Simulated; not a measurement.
## What a change does: single-point calculation on GaSe

System: GaSe (4 atoms in the cell).
Method of the first run: DFT, PBE, plane waves, PAW, no spin polarisation.

The structure comes from a database or a generator, so it may or may not be a known phase. Text and figures count atoms from 1; the logs count them from 0 in places.

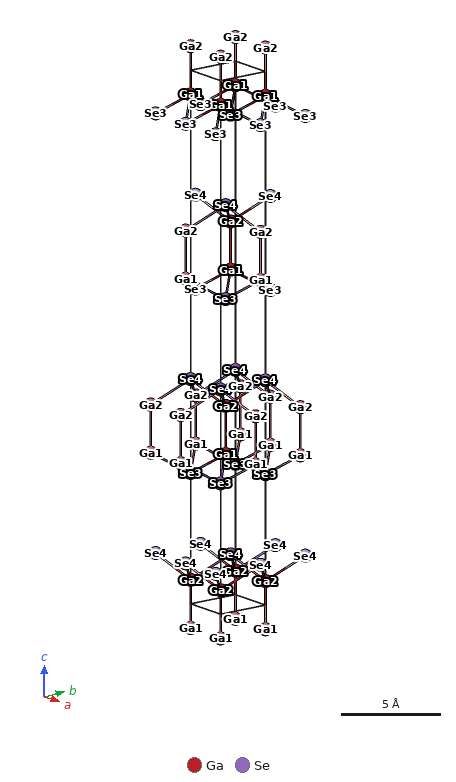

Fig. 1: The input geometry (ball-and-stick view of the cell 3 times as large as that of the calculation, set on its symmetry axes, seen slightly off an axis; neighbours outside the cell are drawn fainter; atoms are numbered from 1 in the order of the input). An atom can appear more than once, as a periodic image. Near neighbours in the periodic cell (some may lie outside the picture): Ga has 1 Ga at 2.47 Å and 3 Se at 2.50 Å; Se has 3 Ga at 2.50 Å.

Input, the first run:
```yaml
crystal:
  lattice:
    - [1.9076647036, 1.1013907319, 9.1082766708]
    - [-1.9076647036, 1.1013907319, 9.1082766708]
    - [0.0, -2.2027814586, 9.1082766714]
  atoms:
    - { symbol: Ga, position: [0.0453406841, 0.0453406841, 0.0453406841] }
    - { symbol: Ga, position: [0.9549926086, 0.9549926086, 0.9549926086] }
    - { symbol: Se, position: [0.7548875539, 0.7548875539, 0.7548875539] }
    - { symbol: Se, position: [0.5787791435, 0.5787791435, 0.5787791435] }
basis:
  ecutwfc: 420
kpoints:
  mp_grid: { grid: [12, 12, 12] }
hamiltonian:
  xc: pbe
scf:
  occupations: { method: gaussian, width: 0.02 }
  algorithm: density_mixing
output:
  forces: true
  eigenvalues: true
  stress: true
```

Command:
```bash
dft run input.yaml --threads 1 --pin off --max-ram 2560MiB --backend cpu --events-out ev --progress --plain --runs-dir out
```

Hardware: 1 thread of Arm Neoverse V2, 24 GiB of memory available, shared host.

Output, shortened to warnings, some set-up lines, iterations and results (the first run):
```
Basis set: ecut = 420 eV, 2251 PW (Γ), FFT grids on a1−a3, a2−a3, a3, exchange–correlation on 54×54×128 points (8 copies of the dense FFT grid, shifted against one another)
Symmetry: 6 space group operations
k-points: 189 of 1728 (time reversal used)
Initial density: superposition of atomic densities (neutral atoms: chi_scale 0, normalization atom), corrected by the library's trained network
[...]
SCF iter   1: F=—  HF=-18506.579020 eV  |F-HF|=—  |Δ(HF+E_count)|=         —  Δρ=1.74e-3  dr2=3.10e-3  ethr=1.77e-3  ⟨swp⟩=6.3  Hψ=25245  notcnv=0
SCF iter   2: F=—  HF=-18506.577223 eV  |F-HF|=—  |Δ(HF+E_count)|=   1.80e-3  Δρ=9.98e-4  dr2=9.05e-4  ethr=5.34e-6  ⟨swp⟩=2.0  Hψ=12569  notcnv=0  defer=198
SCF iter   3: F=—  HF=-18506.577254 eV  |F-HF|=—  |Δ(HF+E_count)|=   3.04e-5  Δρ=4.12e-4  dr2=1.61e-4  ethr=1.56e-6  ⟨swp⟩=2.0  Hψ=10616  notcnv=0  defer=18
SCF iter   4: F=—  HF=-18506.577243 eV  |F-HF|=—  |Δ(HF+E_count)|=   1.01e-5  Δρ=1.37e-4  dr2=1.52e-5  ethr=2.77e-7  ⟨swp⟩=2.0  Hψ=9994  notcnv=0  defer=18
SCF iter   5: F=—  HF=-18506.577240 eV  |F-HF|=—  |Δ(HF+E_count)|=   3.90e-6  Δρ=4.92e-5  dr2=2.94e-6  ethr=2.61e-8  ⟨swp⟩=2.0  Hψ=9994  notcnv=0  defer=18
SCF iter   6: F=—  HF=-18506.577242 eV  |F-HF|=—  |Δ(HF+E_count)|=   2.78e-6  Δρ=1.53e-5  dr2=5.15e-7  ethr=5.07e-9  ⟨swp⟩=2.0  Hψ=9994  notcnv=0  defer=18
SCF iter   7: F=-18506.577243 eV  HF=-18506.577243 eV  |F-HF|=1.54e-9  |Δ(HF+E_count)|=   2.39e-7  Δρ=6.16e-6  dr2=2.88e-8  ethr=1.72e-10  ⟨swp⟩=6.3  Hψ=29448  notcnv=0
SCF 1 converged in 7 iterations: F = -18506.577243 eV  dr2 = 2.88e-8
SCF converged after 7 iterations
Free energy (F): -18506.577243 eV
Harris-Foulkes:  -18506.577243 eV  (|F-HF|=1.54e-9)
Internal energy: -18506.577243 eV  (E = F + TS)
E sigma→0 (E₀):  -18506.577243 eV
Fermi energy:    5.707820 eV
--- Per-component energies (eV) ---
  E_band       = -1033.449440
  E_kinetic    = 466.152693
  E_local      = -11000.051652  (includes V_loc(G=0)·N_el)
  E_nonlocal   = -342.097036
  E_hartree    = 5268.826817
  E_xc         = -345.407643
  E_vxc        = -310.593799  (∫ρ·V_xc dr)
  E_paw        = -7800.205768  (= ΣΔE_a)
  E_vpaw       = -384.523795  (= ΣTr[D̂ρ^β])
  E_aug_tail   = -0.001384  (compensation charges beyond the density's cutoff)
  E_ewald      = -4753.793270
  E_smearing   = -0.000000  (= −TS)
  E_closure    = -0.000000  (closes the sum)
  Σ components = -18506.577243   (vs F -18506.577243, Δ=0.00e0)
--- Forces (eV/Å), atoms counted from 1 ---
  atom   1  Ga     0.00000000     0.00000000     0.00050423
  atom   2  Ga     0.00000000    -0.00000000    -0.00049369
  atom   3  Se    -0.00000000    -0.00000000    -0.00039289
  atom   4  Se    -0.00000000     0.00000000     0.00037836
  max |Σ_I F_I| component: 3.99e-6 eV/Å
--- Stress (GPa, compression-positive) ---
        0.000653       0.000000      -0.000000
        0.000000       0.000653       0.000000
       -0.000000       0.000000       0.003451
  P = ⅓ Tr σ = 0.0016 GPa (0.016 kbar)
```

For the second run the input was changed thus:
```diff
+  ecutrho_ratio: 12
-  mp_grid: { grid: [12, 12, 12] }
+  mp_grid: { grid: [4, 4, 4] }
-  algorithm: density_mixing
```

How does the second run compare with the first run?

The free energy of the second run is 29.7 meV per atom higher, the joint effect of these numerical settings. The pressure goes from 0.00 to 0.35 GPa. The number of SCF iterations is the same. The irreducible k-points go from 189 to 13. On the same kind of shared host the second run took about 0.091 times as long.

Output, shortened to warnings, some set-up lines, iterations and results (the second run):
```
Basis set: ecut = 420 eV, 2251 PW (Γ), FFT grids on a1−a3, a2−a3, a3, exchange–correlation on 90×90×240 points (8 copies of the dense FFT grid, shifted against one another)
Symmetry: 6 space group operations
k-points: 13 of 64 (time reversal used)
Initial density: superposition of atomic densities (neutral atoms: chi_scale 0, normalization atom), corrected by the library's trained network
[...]
SCF iter   1: F=—  HF=-18506.460037 eV  |F-HF|=—  |Δ(HF+E_count)|=         —  Δρ=1.27e-3  dr2=3.31e-3  ethr=1.77e-3  ⟨swp⟩=6.5  Hψ=1725  notcnv=0
SCF iter   2: F=—  HF=-18506.458198 eV  |F-HF|=—  |Δ(HF+E_count)|=   1.84e-3  Δρ=6.44e-4  dr2=3.48e-4  ethr=5.71e-6  ⟨swp⟩=2.0  Hψ=868  notcnv=0  defer=15
SCF iter   3: F=—  HF=-18506.458258 eV  |F-HF|=—  |Δ(HF+E_count)|=   6.02e-5  Δρ=2.88e-4  dr2=8.61e-5  ethr=5.99e-7  ⟨swp⟩=2.0  Hψ=686  notcnv=0  defer=3
SCF iter   4: F=—  HF=-18506.458331 eV  |F-HF|=—  |Δ(HF+E_count)|=   7.31e-5  Δρ=1.22e-4  dr2=2.12e-5  ethr=1.48e-7  ⟨swp⟩=2.0  Hψ=686  notcnv=0  defer=3
SCF iter   5: F=—  HF=-18506.458360 eV  |F-HF|=—  |Δ(HF+E_count)|=   2.94e-5  Δρ=3.99e-5  dr2=2.01e-6  ethr=3.66e-8  ⟨swp⟩=2.1  Hψ=575  notcnv=0  defer=3
SCF iter   6: F=—  HF=-18506.458364 eV  |F-HF|=—  |Δ(HF+E_count)|=   3.29e-6  Δρ=1.26e-5  dr2=2.27e-7  ethr=3.46e-9  ⟨swp⟩=2.0  Hψ=686  notcnv=0  defer=3
SCF iter   7: F=-18506.458364 eV  HF=-18506.458364 eV  |F-HF|=1.25e-8  |Δ(HF+E_count)|=   3.11e-7  Δρ=5.34e-6  dr2=2.04e-8  ethr=1.72e-10  ⟨swp⟩=6.2  Hψ=1984  notcnv=0
SCF 1 converged in 7 iterations: F = -18506.458364 eV  dr2 = 2.04e-8
SCF converged after 7 iterations
Free energy (F): -18506.458364 eV
Harris-Foulkes:  -18506.458364 eV  (|F-HF|=1.25e-8)
Internal energy: -18506.458364 eV  (E = F + TS)
E sigma→0 (E₀):  -18506.458364 eV
Fermi energy:    5.714109 eV
--- Per-component energies (eV) ---
  E_band       = -1031.871405
  E_kinetic    = 466.703799
  E_local      = -11001.821235  (includes V_loc(G=0)·N_el)
  E_nonlocal   = -342.106728
  E_hartree    = 5270.361452
  E_xc         = -345.511852
  E_vxc        = -310.735961  (∫ρ·V_xc dr)
  E_paw        = -7800.290536  (= ΣΔE_a)
  E_vpaw       = -384.640297  (= ΣTr[D̂ρ^β])
  E_aug_tail   = 0.000006  (compensation charges beyond the density's cutoff)
  E_ewald      = -4753.793270
  E_smearing   = -0.000000  (= −TS)
  E_closure    = 0.000000  (closes the sum)
  Σ components = -18506.458364   (vs F -18506.458364, Δ=0.00e0)
--- Forces (eV/Å), atoms counted from 1 ---
  atom   1  Ga     0.00000000     0.00000000     0.01660991
  atom   2  Ga     0.00000000    -0.00000000    -0.01659300
  atom   3  Se    -0.00000000    -0.00000000    -0.01880742
  atom   4  Se    -0.00000000     0.00000000     0.01878504
  max |Σ_I F_I| component: 5.46e-6 eV/Å
--- Stress (GPa, compression-positive) ---
        0.567328       0.000000      -0.000000
        0.000000       0.567328      -0.000000
       -0.000000      -0.000000      -0.095961
  P = ⅓ Tr σ = 0.3462 GPa (3.462 kbar)
```

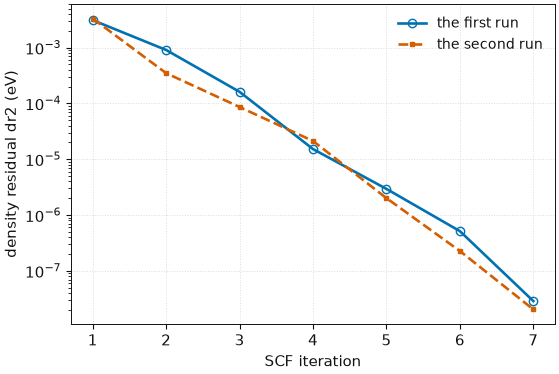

Fig. 2: Convergence of the two runs: density residual dr2 against the SCF iteration. The first run takes 7 iterations in all, and the second run takes 7.

The two runs side by side:

| quantity | the first run | the second run |
| --- | --- | --- |
| outcome | converged | converged |
| free energy per atom (eV) | −4626.6443 | −4626.6146 |
| gap on the mesh (eV) | 1.34 | 1.36 |
| pressure (GPa) | 0.00 | 0.35 |
| largest force (eV/Å) | 0.001 | 0.019 |
| SCF iterations | 7 | 7 |
| irreducible k-points | 189 | 13 |
| plane waves at Γ | 2251 | 2251 |
| wall time (shared host) | 49 s | 4.5 s |

For the second run: These settings are looser than, or depart from, a standard set-up, so the numbers are not reference values for this system. The mesh needn't hold the band edges, so the true gap of this method can differ.
